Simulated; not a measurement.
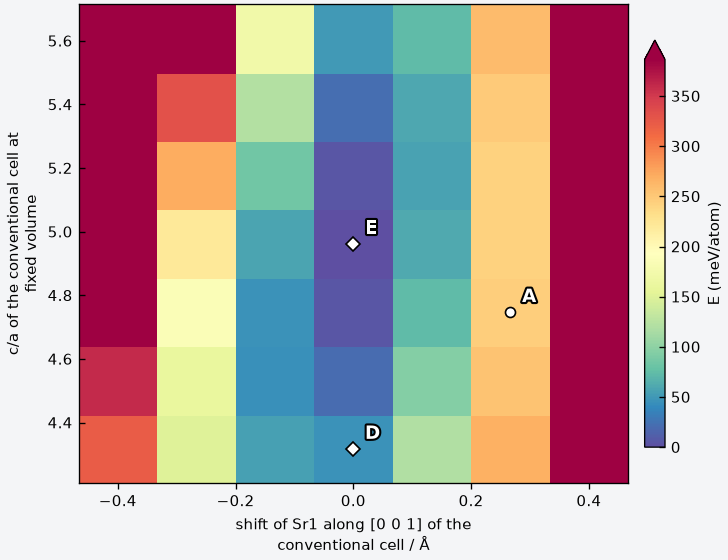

Sr2HN (R-3m, No. 166; 4 atoms in the cell). The energy is mapped over a free internal coordinate and the cell. First axis: shift of Sr1 along [0 0 1] of the conventional cell, Cartesian (0 0 1), its symmetry partners moved as symmetry demands (measured in the relaxed cell). Second axis: c/a of the conventional cell at fixed volume. Nothing is relaxed (all other coordinates fixed). The scan uses a 7 × 7 grid. Points are written as (first, second). Energies: meV/atom, counted from the lowest grid point. The band gap closes in part of the range. Method: DFT LDA, scalar-relativistic, plane waves, PAW. Settings: cutoff 520 eV, k-mesh 9×9×9, gaussian smearing 0.05 eV, no spin polarisation.

The picture shows one coloured cell a grid point, one colour for all values above the top of the scale, lettered points.

### Is A the lowest point of the computed grid?

No. A lies 246 meV/atom above the lowest grid point, which is at (0.000 Å, 4.963).

### Rank the lettered points by energy, lowest first.

E (0 meV/atom), D (46 meV/atom), A (246 meV/atom).

### What kind of point is each of A, E: minimum, saddle, maximum or slope?

A: on a slope; E: minimum. (In these two coordinates alone; a stationary point may lie a little off the grid point.)

Run time: the run behind this (4 atoms in its input) took 5.6 min of wall time on one thread of Arm Neoverse V2. Launch command: `dft run input.yaml --threads 1 --pin off --max-ram 2048MiB --backend cpu --events-out ev --progress --plain --runs-dir out`. The host was shared, so the time is rough. The program was a development build.
